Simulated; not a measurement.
Run report: Ge5H3, geometry relaxation (part 3 of 3)

Ge5H3 (slab, 8 atoms in the cell); DFT PBE+D3(BJ), scalar-relativistic, plane waves, PAW, no spin polarisation; cutoff 420 eV, 7×7×1 k-mesh, Gaussian smearing of 0.1 eV. The structure derives from an entry of the Crystallography Open Database. The input holds or restrains some coordinates.

Geometry of the input (Å; fractional positions):
```
4.0301  0.0000  0.0000
0.0000  4.0301  0.0000
0.0000  0.0000  25.6117
H  0.5000  0.8201  0.3319
H  0.5000  0.1799  0.3319
Ge 0.5000  0.5000  0.3675
Ge 0.0000  0.5000  0.4231
Ge 0.0000  0.0000  0.4794
Ge 0.5000  0.0000  0.5350
Ge 0.5000  0.5000  0.5935
H  0.0000  0.5000  0.5552
```

**Output, continued**
```
--- Per-component energies (eV) ---
  E_band       = -1398.795780
  E_kinetic    = 591.427076
  E_local      = -76901.097635  (includes V_loc(G=0)·N_el)
  E_nonlocal   = 2095.359548
  E_hartree    = 37366.186492
  E_xc         = -401.354616
  E_vxc        = -353.109004  (∫ρ·V_xc dr)
  E_paw        = -10099.475718  (= ΣΔE_a)
  E_vpaw       = -1564.076511  (= ΣTr[D̂ρ^β])
  E_aug_tail   = -0.001811  (compensation charges beyond the density's cutoff)
  E_efield     = 0.000184  (sawtooth field / dipole correction)
  E_vefield    = 0.324010  (∫n·V_field dr)
  E_ewald      = 25828.457526
  E_disp       = -1.256605  (pairwise vdW)
  E_smearing   = -0.004849  (= −TS)
  E_closure    = 0.000000  (closes the sum)
  Σ components = -21521.760407   (vs F -21521.760407, Δ=0.00e0)
--- Forces (eV/Å), atoms counted from 1 ---
  atom   1  H      0.00000000    -0.52231243     0.18326363
  atom   2  H      0.00000000     0.52231243     0.18326363
  atom   3  Ge     0.00000000     0.00000000    -0.19446245
  atom   4  Ge     0.00000000     0.00000000    -0.17431874
  atom   5  Ge     0.00000000     0.00000000     0.00327384
  atom   6  Ge     0.00000000     0.00000000    -0.00038643
  atom   7  Ge     0.00000000     0.00000000    -0.00206706
  atom   8  H      0.00000000     0.00000000     0.00145151
  max |Σ_I F_I| component: 1.79e-5 eV/Å
--- Band table (eV; the first three rows and the last of 16) ---
  k-point 0: bands = ["-25.4405", "-25.3852", "-25.3819", "-25.3718", "-25.3462", "-25.3370", "-25.3304", "-25.3258", "-25.3003", "-25.2821", "-25.2728", "-25.2485", "-25.2396", "-25.2314", "-25.1672", "-25.1212", "-25.1207", "-25.0813", "-25.0593", "-25.0445", "-25.0373", "-25.0123", "-25.0103", "-25.0062", "-24.9822", "-12.7967", "-11.6324", "-9.9485", "-7.6848", "-5.0034", "-3.5117", "-3.0985", "-2.5897", "-2.2486", "-1.7666", "-1.2594", "0.0526", "0.3743", "0.6667", "0.7366", "1.1901", "1.5415", "2.7831", "3.0890", "3.0963"]
  k-point 1: bands = ["-25.4446", "-25.3866", "-25.3845", "-25.3588", "-25.3565", "-25.3327", "-25.3235", "-25.3230", "-25.3006", "-25.2816", "-25.2701", "-25.2512", "-25.2407", "-25.2349", "-25.1698", "-25.1255", "-25.1149", "-25.0817", "-25.0583", "-25.0439", "-25.0369", "-25.0144", "-25.0137", "-25.0087", "-24.9764", "-12.6432", "-11.5076", "-9.8141", "-7.8001", "-5.4441", "-3.8892", "-3.6507", "-2.9730", "-2.3774", "-1.8193", "-1.7179", "0.4941", "0.7677", "0.8534", "0.8749", "1.7699", "2.3184", "2.7364", "3.2463", "3.6219"]
  k-point 2: bands = ["-25.4449", "-25.3944", "-25.3898", "-25.3654", "-25.3406", "-25.3309", "-25.3164", "-25.3100", "-25.2969", "-25.2806", "-25.2728", "-25.2565", "-25.2444", "-25.2346", "-25.1766", "-25.1277", "-25.1115", "-25.0825", "-25.0559", "-25.0426", "-25.0403", "-25.0172", "-25.0152", "-25.0067", "-24.9737", "-12.2030", "-11.2034", "-9.5278", "-8.1042", "-6.5215", "-5.1474", "-4.2416", "-2.7777", "-2.6256", "-2.0946", "-1.6509", "0.4079", "0.8157", "0.8454", "0.8697", "2.4031", "2.9567", "3.5883", "3.7819", "4.1529"]
  k-point 15: bands = ["-25.4397", "-25.4233", "-25.3867", "-25.3624", "-25.3321", "-25.3152", "-25.3075", "-25.3026", "-25.2816", "-25.2794", "-25.2692", "-25.2623", "-25.2492", "-25.2329", "-25.2027", "-25.1189", "-25.0901", "-25.0885", "-25.0670", "-25.0524", "-25.0466", "-25.0192", "-25.0117", "-25.0008", "-24.9667", "-10.1865", "-9.7418", "-9.2527", "-8.7387", "-8.2142", "-6.6182", "-5.0383", "-4.1585", "-4.0379", "-3.5620", "-3.4800", "-1.9695", "1.0596", "1.5108", "1.6727", "2.1840", "3.4931", "3.9927", "4.2319", "4.9279"]
--- Relaxed structure (10 steps of the walk, 10 accepted, 0 SCFs on fresh bases) ---
  F+E_penalty+E_count = -21521.76040697 eV   max|allowed force component| = 3.274e-3 eV/Å
  atoms:
    - { symbol: H, position: [0.5, 0.8201104081, 0.33187978650000005] }
    - { symbol: H, position: [0.5, 0.1798895919, 0.33187978650000005] }
    - { symbol: Ge, position: [0.5, 0.5, 0.36749993640000006] }
    - { symbol: Ge, position: [0.0, 0.5, 0.42313266530000004] }
    - { symbol: Ge, position: [0.0, 0.0, 0.4784766201522966] }
    - { symbol: Ge, position: [0.5, 0.0, 0.533585296839441] }
    - { symbol: Ge, position: [0.5, 0.5, 0.5902025626957365] }
    - { symbol: H, position: [0.0, 0.5, 0.6101732184506392] }
```

**Trajectory as extended XYZ (Å, eV, eV/Å), 10 frames, from step=1 to step=10**
```
8
Lattice="4.0301 0.0000 0.0000 0.0000 4.0301 0.0000 0.0000 0.0000 25.6117" Properties=species:S:1:pos:R:3:forces:R:3 step=1 energy=-21521.01814
H     2.0150    3.3051    8.5000    0.0000  -0.4284   0.1205
H     2.0150    0.7250    8.5000    0.0000   0.4284   0.1205
Ge    2.0150    2.0150    9.4123    0.0000   0.0000  -0.1304
Ge    0.0000    2.0150   10.8371    0.0000   0.0000  -0.1412
Ge    0.0000    0.0000   12.2788    0.0000   0.0000  -0.1243
Ge    2.0150    0.0000   13.7016    0.0000   0.0000  -0.2808
Ge    2.0150    2.0150   15.2000    0.0000   0.0000  -0.2649
H     0.0000    2.0150   14.2200    0.0000   0.0000   0.7008
8
Lattice="4.0301 0.0000 0.0000 0.0000 4.0301 0.0000 0.0000 0.0000 25.6117" Properties=species:S:1:pos:R:3:forces:R:3 step=2 energy=-21521.15970
H     2.0150    3.3051    8.5000    0.0000  -0.4368   0.1192
H     2.0150    0.7250    8.5000    0.0000   0.4368   0.1192
Ge    2.0150    2.0150    9.4123    0.0000   0.0000  -0.1500
Ge    0.0000    2.0150   10.8371    0.0000   0.0000  -0.3130
Ge    0.0000    0.0000   12.2506    0.0000   0.0000   0.1243
Ge    2.0150    0.0000   13.6500    0.0000   0.0000  -0.1387
Ge    2.0150    2.0150   15.1512    0.0000   0.0000  -0.3076
H     0.0000    2.0150   14.4150    0.0000   0.0000   0.5470
8
Lattice="4.0301 0.0000 0.0000 0.0000 4.0301 0.0000 0.0000 0.0000 25.6117" Properties=species:S:1:pos:R:3:forces:R:3 step=3 energy=-21521.29401
H     2.0150    3.3051    8.5000    0.0000  -0.4441   0.1184
H     2.0150    0.7250    8.5000    0.0000   0.4441   0.1184
Ge    2.0150    2.0150    9.4123    0.0000   0.0000  -0.1223
Ge    0.0000    2.0150   10.8371    0.0000   0.0000  -0.3378
Ge    0.0000    0.0000   12.2561    0.0000   0.0000  -0.0359
Ge    2.0150    0.0000   13.6132    0.0000   0.0000   0.0181
Ge    2.0150    2.0150   15.0807    0.0000   0.0000  -0.3152
H     0.0000    2.0150   14.6092    0.0000   0.0000   0.5561
8
Lattice="4.0301 0.0000 0.0000 0.0000 4.0301 0.0000 0.0000 0.0000 25.6117" Properties=species:S:1:pos:R:3:forces:R:3 step=4 energy=-21521.42553
H     2.0150    3.3051    8.5000    0.0000  -0.4787   0.1393
H     2.0150    0.7250    8.5000    0.0000   0.4787   0.1393
Ge    2.0150    2.0150    9.4123    0.0000   0.0000  -0.1408
Ge    0.0000    2.0150   10.8371    0.0000   0.0000  -0.3623
Ge    0.0000    0.0000   12.2517    0.0000   0.0000  -0.2416
Ge    2.0150    0.0000   13.5846    0.0000   0.0000   0.2237
Ge    2.0150    2.0150   15.0184    0.0000   0.0000  -0.3806
H     0.0000    2.0150   14.8012    0.0000   0.0000   0.6223
8
Lattice="4.0301 0.0000 0.0000 0.0000 4.0301 0.0000 0.0000 0.0000 25.6117" Properties=species:S:1:pos:R:3:forces:R:3 step=5 energy=-21521.55903
H     2.0150    3.3051    8.5000    0.0000  -0.5143   0.1632
H     2.0150    0.7250    8.5000    0.0000   0.5143   0.1632
Ge    2.0150    2.0150    9.4123    0.0000   0.0000  -0.1863
Ge    0.0000    2.0150   10.8371    0.0000   0.0000  -0.3563
Ge    0.0000    0.0000   12.2392    0.0000   0.0000  -0.3836
Ge    2.0150    0.0000   13.5630    0.0000   0.0000   0.2644
Ge    2.0150    2.0150   14.9602    0.0000   0.0000  -0.2234
H     0.0000    2.0150   14.9933    0.0000   0.0000   0.5580
8
Lattice="4.0301 0.0000 0.0000 0.0000 4.0301 0.0000 0.0000 0.0000 25.6117" Properties=species:S:1:pos:R:3:forces:R:3 step=6 energy=-21521.66037
H     2.0150    3.3051    8.5000    0.0000  -0.5262   0.1768
H     2.0150    0.7250    8.5000    0.0000   0.5262   0.1768
Ge    2.0150    2.0150    9.4123    0.0000   0.0000  -0.2222
Ge    0.0000    2.0150   10.8371    0.0000   0.0000  -0.5058
Ge    0.0000    0.0000   12.2077    0.0000   0.0000  -0.0790
Ge    2.0150    0.0000   13.5646    0.0000   0.0000  -0.1360
Ge    2.0150    2.0150   14.9254    0.0000   0.0000   0.2151
H     0.0000    2.0150   15.1872    0.0000   0.0000   0.3751
8
Lattice="4.0301 0.0000 0.0000 0.0000 4.0301 0.0000 0.0000 0.0000 25.6117" Properties=species:S:1:pos:R:3:forces:R:3 step=7 energy=-21521.72535
H     2.0150    3.3051    8.5000    0.0000  -0.5233   0.1782
H     2.0150    0.7250    8.5000    0.0000   0.5233   0.1782
Ge    2.0150    2.0150    9.4123    0.0000   0.0000  -0.2071
Ge    0.0000    2.0150   10.8371    0.0000   0.0000  -0.3060
Ge    0.0000    0.0000   12.2320    0.0000   0.0000   0.0875
Ge    2.0150    0.0000   13.6387    0.0000   0.0000  -0.2992
Ge    2.0150    2.0150   15.0300    0.0000   0.0000   0.0984
H     0.0000    2.0150   15.3872    0.0000   0.0000   0.2702
8
Lattice="4.0301 0.0000 0.0000 0.0000 4.0301 0.0000 0.0000 0.0000 25.6117" Properties=species:S:1:pos:R:3:forces:R:3 step=8 energy=-21521.75507
H     2.0150    3.3051    8.5000    0.0000  -0.5267   0.1853
H     2.0150    0.7250    8.5000    0.0000   0.5267   0.1853
Ge    2.0150    2.0150    9.4123    0.0000   0.0000  -0.2136
Ge    0.0000    2.0150   10.8371    0.0000   0.0000  -0.3261
Ge    0.0000    0.0000   12.2319    0.0000   0.0000   0.0146
Ge    2.0150    0.0000   13.6265    0.0000   0.0000  -0.0090
Ge    2.0150    2.0150   15.0531    0.0000   0.0000   0.1988
H     0.0000    2.0150   15.5822    0.0000   0.0000  -0.0365
8
Lattice="4.0301 0.0000 0.0000 0.0000 4.0301 0.0000 0.0000 0.0000 25.6117" Properties=species:S:1:pos:R:3:forces:R:3 step=9 energy=-21521.76027
H     2.0150    3.3051    8.5000    0.0000  -0.5230   0.1836
H     2.0150    0.7250    8.5000    0.0000   0.5230   0.1836
Ge    2.0150    2.0150    9.4123    0.0000   0.0000  -0.1967
Ge    0.0000    2.0150   10.8371    0.0000   0.0000  -0.1887
Ge    0.0000    0.0000   12.2523    0.0000   0.0000  -0.0037
Ge    2.0150    0.0000   13.6613    0.0000   0.0000  -0.0107
Ge    2.0150    2.0150   15.1062    0.0000   0.0000   0.0356
H     0.0000    2.0150   15.6198    0.0000   0.0000  -0.0029
8
Lattice="4.0301 0.0000 0.0000 0.0000 4.0301 0.0000 0.0000 0.0000 25.6117" Properties=species:S:1:pos:R:3:forces:R:3 step=10 energy=-21521.76041
H     2.0150    3.3051    8.5000    0.0000  -0.5223   0.1833
H     2.0150    0.7250    8.5000    0.0000   0.5223   0.1833
Ge    2.0150    2.0150    9.4123    0.0000   0.0000  -0.1945
Ge    0.0000    2.0150   10.8371    0.0000   0.0000  -0.1743
Ge    0.0000    0.0000   12.2546    0.0000   0.0000   0.0033
Ge    2.0150    0.0000   13.6660    0.0000   0.0000  -0.0004
Ge    2.0150    2.0150   15.1161    0.0000   0.0000  -0.0021
H     0.0000    2.0150   15.6276    0.0000   0.0000   0.0015
```

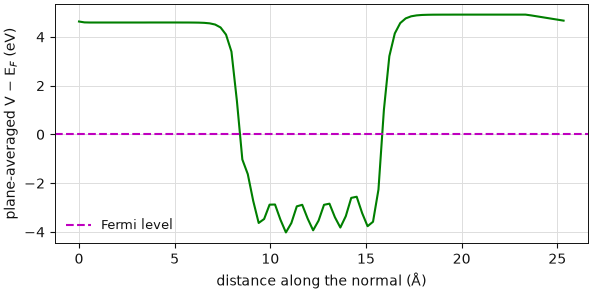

Fig. 1: Plane average of the electrostatic potential energy of an electron across the cell, from the Fermi level. The vacuum level lies 4.91 eV above the Fermi level on the upper side and 4.59 eV on the lower.

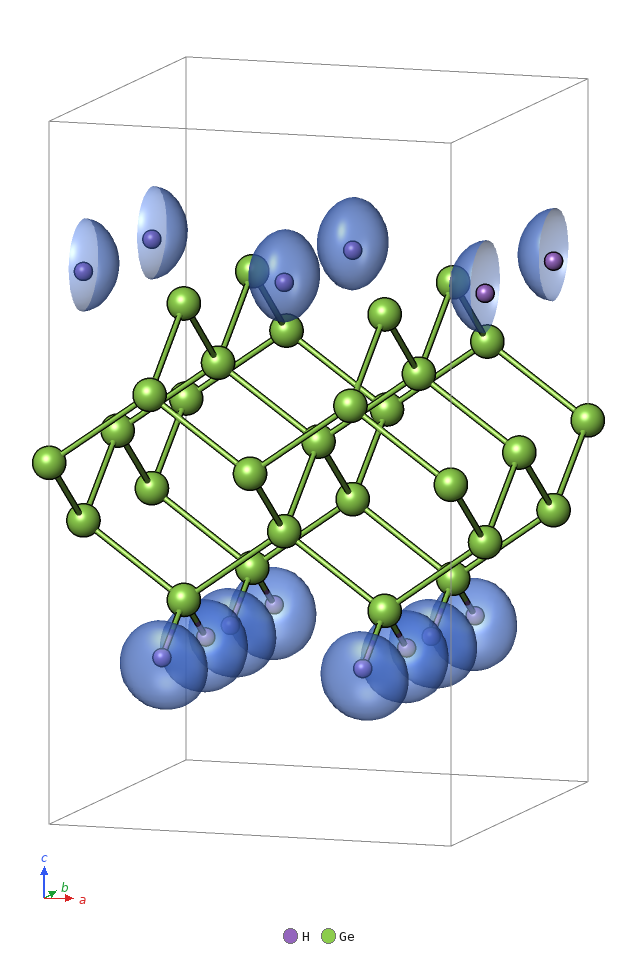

Fig. 2: Isosurface of the ELF at 0.85 (blue), seen slightly off an axis. Core shells and regions of very low density are left out. Sticks mark near contacts. Profiles from the grid: Ge–H (1.58 Å): the ELF climbs to about 1 towards the hydrogen, as it does in any bond to H. Ge–Ge (2.46 Å): the ELF peaks at about 0.75 between the atoms, which marks localised, shared-pair bonding. The plotted fields are those of the smooth pseudo-waves, so they aren't physical inside the PAW spheres.

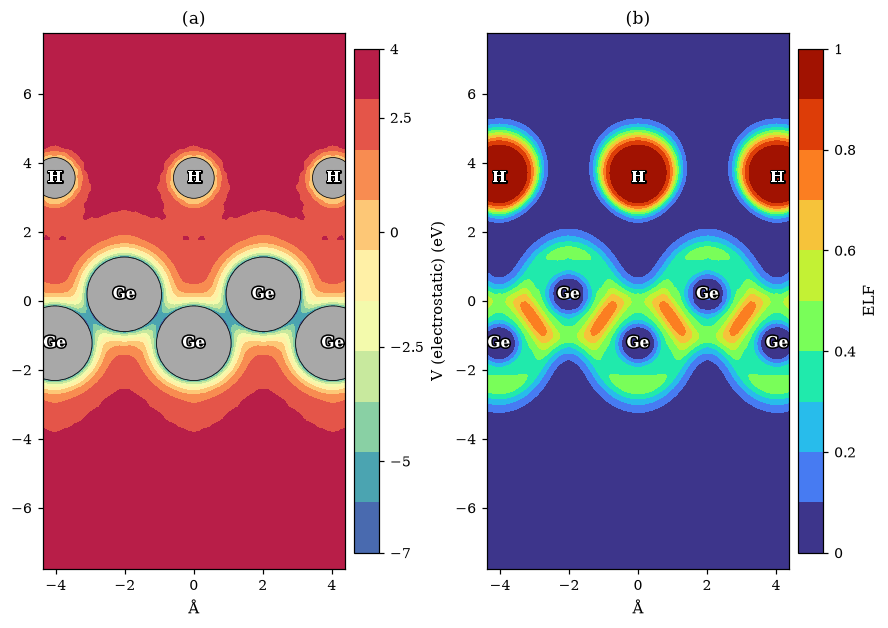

Fig. 3: (a) electrostatic potential (local pseudopotential plus Hartree) felt by an electron; (b) electron localisation function on the (100) plane of the calculation cell, a cut from vacuum to vacuum. Grey discs, where drawn, cover atomic cores. The section cuts through Ge and H sites. Ge–Ge (2.46 Å): the ELF peaks at about 0.75 between the atoms, which marks localised, shared-pair bonding.

**Results in brief**

```tsv
quantity	value
outcome	converged under the restraints of the input
electrons treated	73
free energy	−21521.7604 eV
work function, top face	4.91 eV
work function, bottom face	4.59 eV
Fermi energy	−1.130 eV
gap on the k-point mesh	none (metallic)
final volume	415.97 Å³
work function (upper face)	4.91 eV
largest force (length of the vector) at the end, held atoms and coordinates included	0.554 eV/Å
wall time	8.2 min
peak memory	0.63 GiB
```

**Notes**

The program warns: the exchange-correlation potential is rough where the density is thin.

Hardware: one thread of Intel Xeon at 2.5 GHz (Skylake/Cascade Lake). The host was shared, and the program was a development build.
